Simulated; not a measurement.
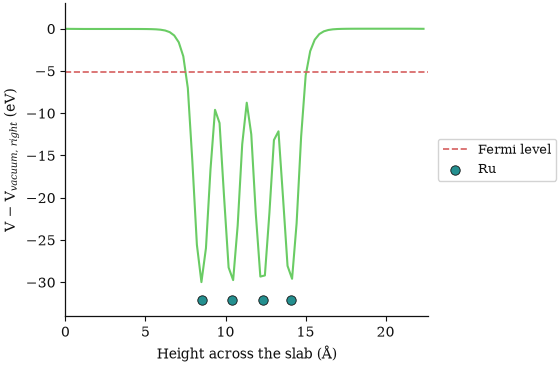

The picture comes from a calculation with the program.

Plane-averaged electrostatic potential energy of an electron across the slab; circles at the bottom mark the heights of the atoms (positions after relaxation).

Input of the run:

```
crystal:
  lattice:
    - [2.6649775258, 0.0, 0.0]
    - [0.0, 2.6649775258, 0.0]
    - [0.0, 0.0, 22.6532710406]
  atoms:
    - { symbol: Ru, position: [0.5, 0.5, 0.3752217499] }
    - { symbol: Ru, position: [0.0, 0.0, 0.45840725] }
    - { symbol: Ru, position: [0.5, 0.5, 0.54159275] }
    - { symbol: Ru, position: [0.0, 0.0, 0.6247782501] }
basis:
  ecutwfc: 420
kpoints:
  mp_grid: { grid: [11, 11, 1] }
hamiltonian:
  xc: pbesol
scf:
  occupations: { method: gaussian, width: 0.1 }
output:
  forces: true
  eigenvalues: true
relax:
  adjacent_minimum: "off"
  f_tol: 0.03
  max_steps: 70
  constraints: [{ sites: [0, 1] }]
efield:
  axis: 3
  dipole_correction: true
```

**Read off the work function of each face.**

The work function is 5.08 eV on the top face and 5.04 eV on the bottom face. The two vacuum levels nearly agree, so the slab has next to no dipole along its normal.

**How thick are slab and vacuum?**

The outermost atoms are 5.6 Å apart, which leaves 17.1 Å of vacuum in a cell 22.7 Å high.

A run of the PBEsol relaxation behind this (4 atoms in its input) took 47 s of wall time on one thread (processor not recorded). The program was a development build.
